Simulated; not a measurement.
Single-point calculation, with input and output: ZrS₂ (part 2 of 2)

The same run, continued: ZrS₂ (48 atoms in the cell); DFT PBE, scalar-relativistic, plane waves, PAW, no spin polarisation; cutoff 420 eV, 2×2×2 k-mesh, Gaussian smearing of 0.01 eV. The structure derives from a Materials Project entry. It belongs to a series of runs on one base structure; here: the perfect crystal in a cell of 48 atoms.

### Output, continued
```
  k-point 1: bands = ["-43.8782", "-43.8782", "-43.8720", "-43.8720", "-43.8720", "-43.8720", "-43.8657", "-43.8657", "-43.8631", "-43.8631", "-43.8631", "-43.8631", "-43.8631", "-43.8631", "-43.8631", "-43.8631", "-22.0162", "-22.0162", "-22.0162", "-22.0162", "-22.0013", "-22.0013", "-21.9883", "-21.9883", "-21.9883", "-21.9883", "-21.9266", "-21.9266", "-21.9167", "-21.9167", "-21.9167", "-21.9167", "-21.9045", "-21.9045", "-21.9045", "-21.9045", "-21.8937", "-21.8937", "-21.8937", "-21.8937",
      "-21.8872", "-21.8872", "-21.8797", "-21.8797", "-21.8797", "-21.8797", "-21.8778", "-21.8778", "-21.8778", "-21.8778", "-21.8632", "-21.8632", "-21.8632", "-21.8632", "-21.8346", "-21.8346", "-21.8259", "-21.8259", "-21.8158", "-21.8158", "-21.8158", "-21.8158", "-21.7963", "-21.7963", "-7.2133", "-7.1667", "-6.8349", "-6.8349", "-6.7952", "-6.7952", "-6.5404", "-6.5388", "-6.4549", "-6.4549", "-6.4424", "-6.4424", "-6.3052", "-6.3052", "-6.2909", "-6.2909",
      "-6.2848", "-6.2848", "-6.2652", "-6.2652", "-6.2578", "-6.2441", "-6.2441", "-6.2427", "-6.2427", "-6.1886", "-6.1687", "-6.1653", "-6.0998", "-6.0998", "-6.0847", "-6.0847", "1.0889", "1.0889", "1.1204", "1.1204", "1.1904", "1.2442", "1.3690", "1.5286", "1.5286", "1.5469", "1.5469", "1.6895", "1.6895", "1.7147", "1.7260", "1.7260", "1.8161", "1.8161", "1.9333", "1.9333", "2.0127", "2.0127", "2.0284", "2.0504",
      "2.0504", "2.0817", "2.1036", "2.1036", "2.1068", "2.1068", "2.1754", "2.1823", "2.4918", "2.4960", "2.5878", "2.5878", "2.6523", "2.6523", "2.6568", "2.6568", "2.6591", "2.6591", "2.6660", "2.6862", "2.7030", "2.7233", "2.7233", "2.7490", "2.7490", "2.7721", "2.7721", "2.8923", "2.8923", "2.9219", "2.9219", "2.9384", "2.9736", "2.9736", "3.0022", "3.0022", "3.0143", "3.0143", "3.0389", "3.0389",
      "3.1692", "3.1692", "3.4764", "3.4764", "3.5293", "3.5293", "3.8370", "3.8370", "3.9585", "3.9585", "3.9713", "3.9713", "4.0091", "4.0091", "4.0325", "4.0335", "4.0672", "4.1015", "4.1098", "4.1400", "4.1643", "4.1643", "4.1687", "4.1687", "4.2608", "4.4872", "4.4872", "4.6168", "4.6321", "4.6883", "4.6883", "4.8075", "6.2589", "6.3481", "6.5215", "6.5215", "6.5733", "6.5733", "6.6192", "6.6192",
      "6.7302", "6.7302", "6.7583", "6.7774", "7.1658", "7.1674", "7.2670", "7.2670", "7.2870", "7.2870", "7.6815", "7.6815", "7.7027", "7.8338", "7.8338", "7.8478", "7.8478", "7.9027", "7.9027", "8.0254", "8.1466", "8.1466", "8.1995", "8.1995", "8.2200", "8.2200", "8.2269", "8.2385", "8.3469", "8.3469", "8.4645", "8.4645", "8.4844", "8.4844", "8.5192", "8.5192", "8.5239", "8.5310", "8.5310", "8.5387"]
  k-point 2: bands = ["-43.8808", "-43.8738", "-43.8738", "-43.8720", "-43.8720", "-43.8675", "-43.8675", "-43.8675", "-43.8675", "-43.8631", "-43.8631", "-43.8631", "-43.8631", "-43.8631", "-43.8613", "-43.8613", "-22.0365", "-22.0362", "-22.0362", "-21.9898", "-21.9898", "-21.9880", "-21.9880", "-21.9624", "-21.9624", "-21.9624", "-21.9624", "-21.9345", "-21.9213", "-21.9213", "-21.9173", "-21.9173", "-21.9131", "-21.9131", "-21.9042", "-21.9042", "-21.8938", "-21.8938", "-21.8938", "-21.8938",
      "-21.8937", "-21.8937", "-21.8840", "-21.8840", "-21.8792", "-21.8792", "-21.8792", "-21.8781", "-21.8781", "-21.8742", "-21.8742", "-21.8427", "-21.8427", "-21.8425", "-21.8423", "-21.8423", "-21.8423", "-21.8423", "-21.8155", "-21.8155", "-21.8144", "-21.8144", "-21.7887", "-21.7884", "-7.3430", "-6.9224", "-6.9224", "-6.8221", "-6.8095", "-6.5588", "-6.5588", "-6.5375", "-6.5375", "-6.5178", "-6.5178", "-6.5178", "-6.2975", "-6.2975", "-6.2929", "-6.2929",
      "-6.2897", "-6.2897", "-6.2744", "-6.2651", "-6.2651", "-6.2606", "-6.2606", "-6.2577", "-6.2521", "-6.2521", "-6.1986", "-6.1359", "-6.1359", "-6.0143", "-6.0143", "-6.0143", "0.8395", "0.8395", "0.8395", "1.3373", "1.4846", "1.4846", "1.5373", "1.5373", "1.6286", "1.6286", "1.6329", "1.6866", "1.6866", "1.7714", "1.7714", "1.8128", "1.8709", "1.8709", "1.8750", "1.8750", "1.9638", "1.9638", "1.9815", "1.9815",
      "1.9871", "2.0005", "2.0005", "2.1506", "2.3140", "2.3140", "2.3140", "2.4032", "2.4034", "2.4084", "2.4084", "2.5215", "2.5215", "2.5331", "2.5331", "2.5894", "2.5894", "2.6248", "2.6248", "2.6398", "2.6399", "2.6399", "2.6466", "2.6626", "2.7842", "2.8359", "2.8384", "2.8384", "2.8385", "2.8696", "2.8696", "2.9407", "2.9407", "2.9978", "2.9978", "3.0967", "3.0967", "3.1244", "3.1244", "3.1807",
      "3.1807", "3.3444", "3.3444", "3.5457", "3.5457", "3.5899", "3.5899", "3.6569", "3.6569", "3.8928", "3.8928", "3.8928", "3.9647", "3.9647", "3.9672", "3.9672", "4.0769", "4.0769", "4.0769", "4.1489", "4.1840", "4.2335", "4.3103", "4.3103", "4.4387", "4.4387", "4.5201", "4.6713", "4.6785", "4.6785", "5.0006", "5.0006", "6.2054", "6.2055", "6.2055", "6.5138", "6.5727", "6.6948", "6.6951", "6.8035",
      "6.8035", "6.9129", "6.9129", "7.0863", "7.0863", "7.2228", "7.2228", "7.2493", "7.2493", "7.2743", "7.2743", "7.6710", "7.6870", "7.6870", "7.7909", "7.7909", "7.8115", "7.8115", "7.8404", "7.8414", "8.1530", "8.1530", "8.1580", "8.2589", "8.2589", "8.2762", "8.2762", "8.3461", "8.3666", "8.3666", "8.3667", "8.4766", "8.4766", "8.5412", "8.5412", "8.5837", "8.5837", "8.6484", "8.6485", "8.6485"]
  k-point 3: bands = ["-43.8789", "-43.8789", "-43.8707", "-43.8707", "-43.8707", "-43.8707", "-43.8678", "-43.8678", "-43.8644", "-43.8644", "-43.8644", "-43.8644", "-43.8625", "-43.8625", "-43.8610", "-43.8610", "-22.0240", "-22.0240", "-22.0136", "-22.0136", "-22.0136", "-22.0136", "-21.9731", "-21.9731", "-21.9533", "-21.9533", "-21.9423", "-21.9423", "-21.9285", "-21.9284", "-21.9239", "-21.9239", "-21.9239", "-21.9239", "-21.9034", "-21.9034", "-21.9033", "-21.9033", "-21.8951", "-21.8951",
      "-21.8834", "-21.8834", "-21.8834", "-21.8834", "-21.8775", "-21.8775", "-21.8735", "-21.8735", "-21.8660", "-21.8660", "-21.8467", "-21.8467", "-21.8438", "-21.8438", "-21.8438", "-21.8438", "-21.8280", "-21.8280", "-21.8280", "-21.8280", "-21.8164", "-21.8163", "-21.7951", "-21.7951", "-7.2503", "-7.2033", "-6.7473", "-6.7473", "-6.7075", "-6.7075", "-6.5607", "-6.5251", "-6.5100", "-6.5100", "-6.5006", "-6.5006", "-6.4561", "-6.4422", "-6.3184", "-6.3055",
      "-6.3055", "-6.2803", "-6.2591", "-6.2591", "-6.2531", "-6.2360", "-6.2309", "-6.1823", "-6.1821", "-6.1780", "-6.1239", "-6.1239", "-6.1116", "-6.1116", "-6.0574", "-6.0404", "1.0008", "1.0267", "1.0798", "1.0798", "1.1228", "1.1228", "1.3216", "1.6735", "1.7040", "1.7052", "1.7374", "1.7374", "1.7448", "1.8195", "1.8675", "1.8701", "1.8701", "1.8766", "1.9185", "1.9233", "2.0130", "2.0130", "2.0494", "2.0494",
      "2.0527", "2.0796", "2.0796", "2.0976", "2.1288", "2.1417", "2.1453", "2.1814", "2.1814", "2.2267", "2.3568", "2.3709", "2.3709", "2.4680", "2.4722", "2.4963", "2.4963", "2.6066", "2.6682", "2.6682", "2.7009", "2.7009", "2.8119", "2.8119", "2.8177", "2.8694", "2.8843", "2.8893", "2.9766", "2.9766", "2.9936", "3.0172", "3.0172", "3.1152", "3.1164", "3.1164", "3.1691", "3.1870", "3.1977", "3.2969",
      "3.3221", "3.3394", "3.4792", "3.5104", "3.5470", "3.5964", "3.6865", "3.6865", "3.6919", "3.6919", "3.7506", "3.8535", "3.8535", "3.9030", "3.9030", "3.9237", "3.9237", "3.9829", "4.0843", "4.0843", "4.1759", "4.3240", "4.3274", "4.3962", "4.4672", "4.5090", "4.5090", "4.6494", "4.6564", "4.6685", "4.6685", "4.7845", "6.3508", "6.3508", "6.4490", "6.4490", "6.5802", "6.7042", "6.8834", "6.9043",
      "6.9514", "6.9546", "6.9803", "6.9803", "6.9842", "6.9842", "7.1102", "7.1939", "7.3613", "7.3836", "7.3887", "7.4488", "7.4488", "7.5199", "7.5199", "7.5900", "7.6655", "7.9799", "8.0063", "8.1696", "8.2168", "8.2309", "8.2309", "8.2340", "8.2340", "8.2905", "8.3171", "8.3226", "8.3829", "8.3829", "8.4723", "8.4875", "8.5318", "8.5318", "8.5570", "8.5698", "8.5698", "8.5878", "8.5933", "8.5933"]
```

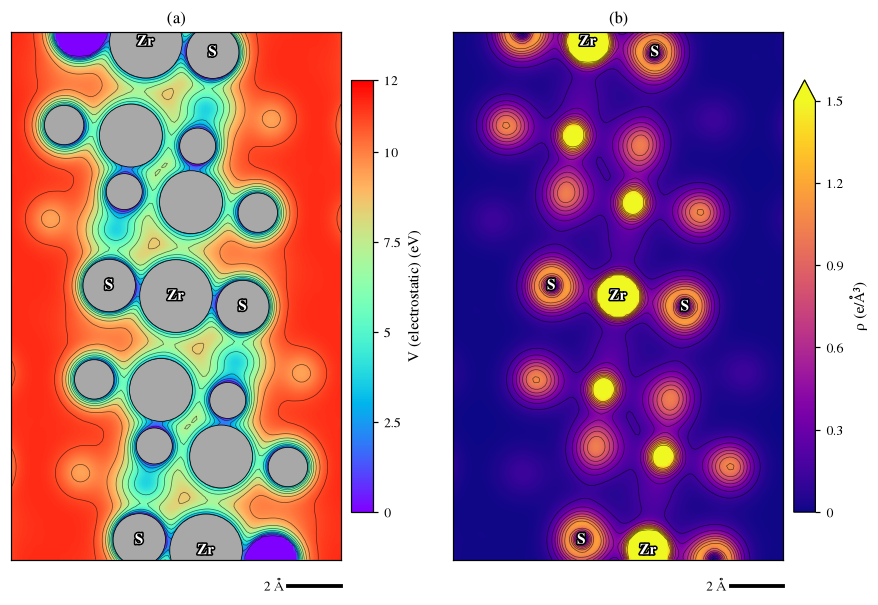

Fig. 1: (a) electrostatic potential energy of an electron; (b) valence charge density (pseudo) on the (101) plane of the calculation cell. Grey discs, where drawn, cover atomic cores. The plane passes through Zr and S nuclei. Zr–S (2.57 Å): the density is about 0.43 e/Å³ at the midpoint. Away from the nuclei the density in this plane falls to 0.003 e/Å³ at its lowest. Outside the cores the potential energy rises away from the atoms and is highest about 2.2 Å from the nearest atoms; outside the discs it spans about 11 eV, and its zero is arbitrary. The plotted fields are those of the smooth pseudo-waves, so they aren't physical inside the PAW spheres.

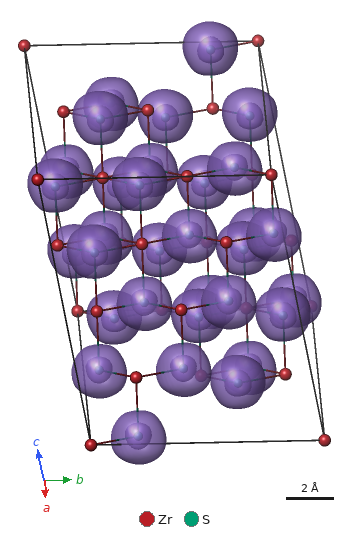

Fig. 2: Isosurface of the ELF at 0.75 (purple), seen at an oblique angle. Only the valence region is drawn (cores and ρ < 0.01 e/Å³ removed). Sticks mark near contacts. The outline is the calculation cell. Along the contacts the grid gives the following. Zr–S (2.57 Å): the ELF is about 0.40 at the midpoint.

Run time: a run of the PBE single point behind this (48 atoms in its input) took 25 s of wall time on 4 threads of Intel Xeon Platinum 8375C (Ice Lake), with a peak memory of 4.7 GiB. Command: `dft run input.yaml --threads 4 --pin off --max-ram 6144MiB --backend cpu --events-out ev --progress --plain --runs-dir out`. The host was shared, so the time is rough. The program was a development build.
